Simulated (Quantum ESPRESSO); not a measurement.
**Geometry relaxation of CoSi2 (part 3 of 3)**

CoSi2 (3 atoms in the cell); Kohn-Sham DFT of a periodic cell, PBEsol, GBRV 1.5 PBEsol, spin-polarised (Quantum ESPRESSO 7.5); cutoff 761.92 eV, 6×6×6 k-mesh, fermi-dirac of 0.05 eV, collinear spins. The structure derives from an entry of the Crystallography Open Database.

Geometry of the input (Å; fractional positions):
```
-0.0134  2.6780  2.6780
2.6780  -0.0134  2.6780
2.6646  2.6646  0.0000
Co 0.0000  0.0000  0.0000
Si 0.7500  0.7500  0.7500
Si 0.2500  0.2500  0.2500
```

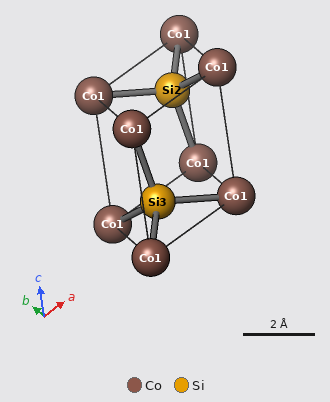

Figure 1. The geometry at step 3 of the log (ball-and-stick view of the reduced cell, seen slightly off an axis; atoms are numbered from 1 in the order of the input).

### Log, continued
```
   -81.7859 -45.2523 -45.2507 -45.2492   2.1152   4.9100   8.1235   9.4075
    10.1562  10.2267  11.1270  11.7354  12.8252  15.1573  16.6587  17.1848
    19.4587  20.4140  20.7966  22.9415  25.4505  26.0089

          k =-0.3518 0.3518-0.3536 (  1834 PWs)   bands (ev):

   -81.7859 -45.2528 -45.2506 -45.2488   2.8751   3.3894   9.1093   9.1113
    10.5010  11.0460  11.0620  12.1646  12.2852  15.3916  16.1388  16.1884
    17.0720  22.8982  23.1036  23.6550  24.9696  25.1075

          k =-0.2334 0.4702-0.4714 (  1829 PWs)   bands (ev):

   -81.7859 -45.2525 -45.2508 -45.2492   2.7241   4.2144   8.4694   9.0934
     9.5881  10.8039  10.9770  11.8787  12.0992  14.8466  17.0960  17.9083
    18.8353  19.7247  23.2306  23.7762  25.3205  25.5468

          k =-0.1149 0.5887-0.5893 (  1829 PWs)   bands (ev):

   -81.7859 -45.2522 -45.2512 -45.2498   3.0864   5.5737   6.6688   8.7812
     9.0500  10.7383  10.8214  11.4814  11.5773  14.5527  16.4955  19.1893
    20.6142  22.1204  23.6839  24.3369  25.0183  26.6702

          k =-0.7071-0.0035 0.0000 (  1806 PWs)   bands (ev):

   -81.7859 -45.2523 -45.2512 -45.2500   3.6487   5.4610   6.2562   9.0245
     9.0248  10.7091  10.7307  10.7694  11.3570  14.3041  15.5699  21.2512
    22.2730  22.2770  23.5634  24.8667  24.8678  28.2934

          k =-0.0000-0.0000 0.2357 (  1840 PWs)   bands (ev):

   -81.7860 -45.2508 -45.2505 -45.2486   0.1148   7.7892   8.5992   8.6681
    10.2091  10.9161  13.3741  13.4773  13.8952  14.0459  16.3415  17.3805
    18.8765  18.9555  19.6138  19.7587  20.9913  23.6958

          k = 0.2369 0.2369-0.0000 (  1841 PWs)   bands (ev):

   -81.7860 -45.2507 -45.2504 -45.2497   0.6745   6.7853   8.3449   9.1349
    10.2224  10.8646  11.7202  12.4763  14.2980  15.7157  15.9425  16.3622
    18.2750  19.0420  19.5289  22.1294  22.4716  26.2312

          k =-0.3553-0.3553 0.5893 (  1831 PWs)   bands (ev):

   -81.7859 -45.2516 -45.2507 -45.2501   2.1393   4.9586   8.0971   9.3762
    10.1773  10.2149  11.1423  11.7244  12.7874  15.0639  16.5957  17.1025
    19.4138  20.4221  20.7455  23.0951  25.5791  26.1190

          k =-0.2369-0.2369 0.4714 (  1829 PWs)   bands (ev):

   -81.7859 -45.2520 -45.2508 -45.2498   2.7402   4.2778   8.4311   9.0497
     9.6017  10.8069  10.9840  11.8405  12.0935  14.7585  17.0435  17.8012
    18.8000  19.8302  23.2395  23.7852  25.3848  25.5355

          k =-0.1184-0.1184 0.3536 (  1841 PWs)   bands (ev):

   -81.7860 -45.2516 -45.2507 -45.2491   1.0750   6.4212   8.7523   8.7978
     9.6734  11.0294  11.3115  12.3376  12.9754  14.5975  17.0174  18.0177
    18.0673  18.8005  21.8950  22.2343  23.3427  26.0354

          k = 0.1173-0.1173 0.3536 (  1844 PWs)   bands (ev):

   -81.7860 -45.2518 -45.2507 -45.2489   1.0708   6.3667   8.8007   8.8262
     9.6342  11.0336  11.3084  12.4218  12.9453  14.6802  16.8711  18.0072
    18.0510  18.8815  22.0507  22.1953  23.2705  26.0235

          k =-0.2381-0.4726 0.7071 (  1833 PWs)   bands (ev):

   -81.7859 -45.2513 -45.2512 -45.2502   2.2721   5.6661   7.7427   8.4324
     9.5850  10.5745  11.2498  11.4058  12.3694  15.3258  16.3851  17.7926
    19.5895  21.1602  22.4926  23.0373  24.8504  26.1524

          k =-0.1196-0.3542 0.5893 (  1829 PWs)   bands (ev):

   -81.7859 -45.2519 -45.2513 -45.2500   3.8948   4.1986   7.3941   7.6505
     9.9615  10.5074  10.8843  11.4758  12.0380  15.6109  16.3240  19.5144
    19.8250  20.5783  21.3831  24.9053  25.8977  26.8483

          k =-0.0012-0.2357 0.4714 (  1832 PWs)   bands (ev):

   -81.7859 -45.2521 -45.2511 -45.2493   2.2547   5.6530   7.7492   8.4368
     9.5900  10.5547  11.2445  11.4125  12.4023  15.3412  16.4755  17.8240
    19.6553  21.1420  22.3987  23.1336  24.7459  25.9997

          k =-0.4691 0.4691-0.2357 (  1825 PWs)   bands (ev):

   -81.7859 -45.2526 -45.2510 -45.2490   2.7324   4.1994   8.4653   9.1095
     9.5556  10.8250  10.9942  11.9310  12.0515  14.8995  17.0750  17.9150
    18.7461  19.5713  23.3690  23.8773  25.4592  25.5541

          k =-0.2322 0.7060-0.4714 (  1834 PWs)   bands (ev):

   -81.7859 -45.2519 -45.2509 -45.2497   2.2547   5.6541   7.7486   8.4381
     9.5887  10.5550  11.2420  11.4143  12.4025  15.3473  16.4717  17.8196
    19.6512  21.1406  22.4011  23.1366  24.7459  25.9964

          k =-0.7060 0.2322 0.0000 (  1831 PWs)   bands (ev):

   -81.7859 -45.2520 -45.2516 -45.2499   4.0746   5.2403   5.9927   7.4998
     9.9485  10.6143  10.7328  11.2152  11.8545  15.1622  17.0405  17.9573
    21.1221  22.1855  23.5100  24.5151  25.5322  26.7449

          k =-0.5875 0.3506-0.1179 (  1830 PWs)   bands (ev):

   -81.7859 -45.2523 -45.2515 -45.2493   3.8995   4.1270   7.4476   7.6483
     9.9588  10.5074  10.8975  11.4750  12.0594  15.7254  16.3768  19.4390
    19.7571  20.5935  21.4073  25.0396  25.9450  26.8033

          k =-0.3518 0.3518-0.1179 (  1837 PWs)   bands (ev):

   -81.7859 -45.2523 -45.2511 -45.2488   2.1014   4.9194   8.1004   9.4078
    10.1325  10.2540  11.1210  11.7145  12.8788  15.2184  16.6568  17.2331
    19.3782  20.4997  20.8918  22.7765  25.3018  25.9718

          k =-0.1149 0.5887-0.3536 (  1832 PWs)   bands (ev):

   -81.7859 -45.2523 -45.2510 -45.2499   3.9151   4.1242   7.4278   7.6674
     9.9870  10.4801  10.8718  11.4969  12.0441  15.6466  16.3756  19.5144
    19.7901  20.6042  21.4815  24.8511  25.8262  26.7689

          k =-0.7071-0.0035 0.2357 (  1826 PWs)   bands (ev):

   -81.7859 -45.2521 -45.2512 -45.2502   4.0745   5.2412   5.9924   7.4998
     9.9469  10.6154  10.7316  11.2166  11.8543  15.1619  17.0413  17.9619
    21.1143  22.1839  23.5093  24.4978  25.5488  26.7163

          k =-0.4702 0.2334-0.0000 (  1840 PWs)   bands (ev):

   -81.7859 -45.2521 -45.2513 -45.2491   2.2374   5.6425   7.7512   8.4451
     9.5938  10.5354  11.2389  11.4188  12.4353  15.3701  16.5567  17.8473
    19.7212  21.1301  22.2985  23.2227  24.6471  25.8493

          k =-0.2345 0.2345 0.0000 (  1853 PWs)   bands (ev):

   -81.7860 -45.2515 -45.2507 -45.2486   0.6554   6.7423   8.3379   9.1689
    10.2510  10.8601  11.5997  12.4460  14.4045  15.8580  16.1004  16.4504
    18.3222  19.1898  19.5039  21.8709  22.4355  26.1051

          k =-0.5899-0.1208 0.3536 (  1832 PWs)   bands (ev):

   -81.7859 -45.2516 -45.2515 -45.2501   3.8802   4.2010   7.4168   7.6295
     9.9328  10.5337  10.9092  11.4553  12.0525  15.6929  16.3247  19.4617
    19.7627  20.5684  21.3012  25.0997  26.0188  26.8949

          k =-0.0000-0.0000 0.4714 (  1836 PWs)   bands (ev):

   -81.7859 -45.2521 -45.2510 -45.2491   1.7412   6.6824   7.9688   8.7550
     8.8642  11.2052  11.4039  11.5203  11.5603  14.2278  15.6823  20.5675
    20.6376  20.6919  21.1507  23.9887  24.1696  26.0506

          k =-0.2369-0.2369 0.7071 (  1832 PWs)   bands (ev):

   -81.7859 -45.2520 -45.2509 -45.2502   3.7416   4.5058   6.5206   9.0902
     9.3616  10.2490  11.0751  11.4669  12.0053  14.7205  17.8036  19.2743
    19.2804  21.5478  21.7174  22.3630  25.5842  28.2463

          k =-0.1184-0.1184 0.5893 (  1831 PWs)   bands (ev):

   -81.7859 -45.2525 -45.2511 -45.2496   3.0967   5.6067   6.6594   8.8021
     8.9818  10.7446  10.8284  11.4711  11.5710  14.5067  16.5551  19.1516
    20.5430  22.0975  23.7521  24.3400  25.0325  26.7202

          k =-0.5863 0.5863-0.1179 (  1820 PWs)   bands (ev):

   -81.7859 -45.2525 -45.2514 -45.2492   3.0941   5.5544   6.6517   8.7634
     9.1076  10.7639  10.8287  11.4891  11.5408  14.5874  16.4170  19.1784
    20.6177  22.0514  23.7315  24.4271  24.9986  26.6591

          k =-0.7048 0.4679-0.0000 (  1826 PWs)   bands (ev):

   -81.7859 -45.2524 -45.2515 -45.2496   4.0755   5.2367   5.9942   7.5004
     9.9483  10.6137  10.7336  11.2153  11.8545  15.1566  17.0491  17.9621
    21.1148  22.1851  23.5112  24.5196  25.5296  26.7390

          k =-0.4691 0.4691-0.0000 (  1826 PWs)   bands (ev):

   -81.7859 -45.2520 -45.2520 -45.2491   3.6840   4.4917   6.4964   9.0932
     9.4692  10.2403  11.0960  11.4378  12.0520  14.8569  17.8760  19.0119
    19.3543  21.6810  21.7557  22.3188  25.5530  28.1057

          k = 0.0000 0.0000-0.7071 (  1808 PWs)   bands (ev):

   -81.7859 -45.2528 -45.2513 -45.2494   3.6490   5.4575   6.2582   8.9440
     9.1062  10.7203  10.7414  10.7469  11.3573  14.2999  15.5761  21.2562
    22.2556  22.2974  23.5676  24.8518  24.8799  28.2941

     the Fermi energy is    12.8093 ev

!    total energy              =    -317.51751240 Ry
     estimated scf accuracy    <          2.2E-12 Ry
     smearing contrib. (-TS)   =      -0.00083505 Ry
     internal energy E=F+TS    =    -317.51667735 Ry

     The total energy is F=E-TS. E is the sum of the following terms:
     one-electron contribution =    -237.81339063 Ry
     hartree contribution      =     131.88381439 Ry
     xc contribution           =     -41.17918817 Ry
     ewald contribution        =    -170.40791293 Ry

     total magnetization       =    -0.00 Bohr mag/cell
     absolute magnetization    =     0.00 Bohr mag/cell

     convergence has been achieved in  20 iterations

     Forces acting on atoms (cartesian axes, Ry/au):

     atom    1 type  1   force =     0.00000000    0.00000000    0.00000000
     atom    2 type  2   force =    -0.00000000    0.00000000    0.00000384
     atom    3 type  2   force =     0.00000000   -0.00000000   -0.00000384

     Total force =     0.000005     Total SCF correction =     0.000000

     Computing stress (Cartesian axis) and pressure

          total   stress  (Ry/bohr**3)                   (kbar)     P=      -45.83
  -0.00031134   0.00004696   0.00000000          -45.80        6.91        0.00
   0.00004696  -0.00031134  -0.00000000            6.91      -45.80       -0.00
   0.00000000   0.00000000  -0.00031185            0.00        0.00      -45.88

     Energy error            =      2.3E-06 Ry
     Gradient error          =      3.8E-06 Ry/Bohr

     bfgs converged in   5 scf cycles and   4 bfgs steps
     (criteria: energy <  1.0E-05 Ry, force <  4.0E-04 Ry/Bohr)

     End of BFGS Geometry Optimization

     Final energy             =    -317.5175124035 Ry

     File ./tmp/pwscf.bfgs deleted, as requested
Begin final coordinates

ATOMIC_POSITIONS (alat)
Co              -0.0000000000       -0.0000000000       -0.0000000000
Si               1.0553502751        1.0553502751        1.0583070247
Si               0.3517834250        0.3517834250        0.3558976990
End final coordinates

=------------------------------------------------------------------------------=
   JOB DONE.
=------------------------------------------------------------------------------=
```

### Trajectory as extended XYZ (Å, eV, eV/Å), 6 frames, from step=0 to step=5
```
3
Lattice="-0.0134 2.6780 2.6780 2.6780 -0.0134 2.6780 2.6646 2.6646 0.0000" Properties=species:S:1:pos:R:3:forces:R:3 step=0 energy=-4320.04501
Co    0.0000    0.0000    0.0000    0.0000   0.0000   0.0000
Si    3.9969    3.9969    4.0170    0.0000   0.0000  -0.0928
Si    1.3323    1.3323    1.3390    0.0000   0.0000   0.0928
3
Lattice="-0.0134 2.6780 2.6780 2.6780 -0.0134 2.6780 2.6646 2.6646 0.0000" Properties=species:S:1:pos:R:3:forces:R:3 step=1 energy=-4320.04533
Co    0.0000    0.0000    0.0000    0.0000   0.0000   0.0000
Si    3.9969    3.9969    4.0151    0.0000   0.0000  -0.0730
Si    1.3323    1.3323    1.3409    0.0000   0.0000   0.0730
3
Lattice="-0.0134 2.6780 2.6780 2.6780 -0.0134 2.6780 2.6646 2.6646 0.0000" Properties=species:S:1:pos:R:3:forces:R:3 step=2 energy=-4320.04559
Co    0.0000    0.0000    0.0000    0.0000   0.0000   0.0000
Si    3.9969    3.9969    4.0130    0.0000   0.0000  -0.0511
Si    1.3323    1.3323    1.3430    0.0000   0.0000   0.0511
3
Lattice="-0.0134 2.6780 2.6780 2.6780 -0.0134 2.6780 2.6646 2.6646 0.0000" Properties=species:S:1:pos:R:3:forces:R:3 step=3 energy=-4320.04580
Co    0.0000    0.0000    0.0000    0.0000   0.0000   0.0000
Si    3.9969    3.9969    4.0098    0.0000   0.0000  -0.0180
Si    1.3323    1.3323    1.3462    0.0000   0.0000   0.0180
3
Lattice="-0.0134 2.6780 2.6780 2.6780 -0.0134 2.6780 2.6646 2.6646 0.0000" Properties=species:S:1:pos:R:3:forces:R:3 step=4 energy=-4320.04583
Co    0.0000    0.0000    0.0000    0.0000   0.0000   0.0000
Si    3.9969    3.9969    4.0081    0.0000   0.0000   0.0001
Si    1.3323    1.3323    1.3479    0.0000   0.0000  -0.0001
3
Lattice="-0.0134 2.6780 2.6780 2.6780 -0.0134 2.6780 2.6646 2.6646 0.0000" Properties=species:S:1:pos:R:3:forces:R:3 step=5 energy=-4320.04583
Co    0.0000    0.0000    0.0000    0.0000   0.0000   0.0000
Si    3.9969    3.9969    4.0081    0.0000   0.0000   0.0001
Si    1.3323    1.3323    1.3479    0.0000   0.0000  -0.0001
```

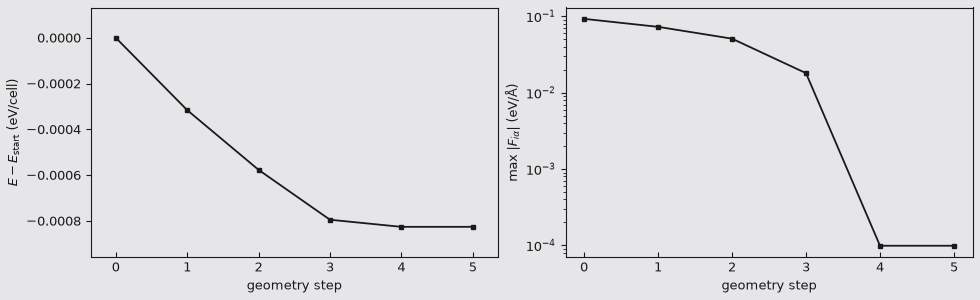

Figure 2. Progress of the relaxation, step by step (steps are counted from 0). The largest moves, 0.009 Å, are those of Si2 and Si3. Co stays in place. The cell stays as it was. Among the contacts that change: Co1–Si2 2.311 → 2.317 Å. The space group stays Immm (No. 71). The energy falls by 0.8 meV per cell of the calculation in 5 geometry steps. The largest force component goes from 0.093 to under 0.0001 eV/Å. (Atoms are counted from 1 in the order of the input.)

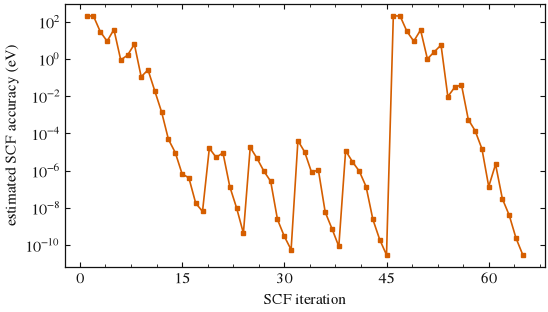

Figure 3. Convergence of the self-consistent field: estimated SCF accuracy against the iteration. The field takes 65 iterations in all.

### Summary

| quantity | value |
| --- | --- |
| outcome | converged |
| space group (tolerance 0.01 Å) | Immm (71) |
| electrons treated | 25 |
| free energy | −4320.0458 eV |
| Fermi energy | 12.809 eV |
| gap on the k-point mesh | none (metallic) |
| net moment of the cell | 0.00 μB |
| integrated absolute moment | 0.00 μB |
| pressure | −4.58 GPa |
| final volume | 38.41 Å³ |
| largest force (length of the vector) at the end | under 0.001 eV/Å |
| final cell | a = 3.787 Å, b = 3.787 Å, c = 3.768 Å, α = 60.17°, β = 60.17°, γ = 60.33° |
| hardware | 2 threads of Intel Xeon (Granite Rapids), 96 GiB of memory available, shared host |
| wall time | 2.1 min (CPU time 4.3 min) |
| peak memory | 0.34 GiB |

### Notes

Points of doubt noted for this run: coarse mesh.
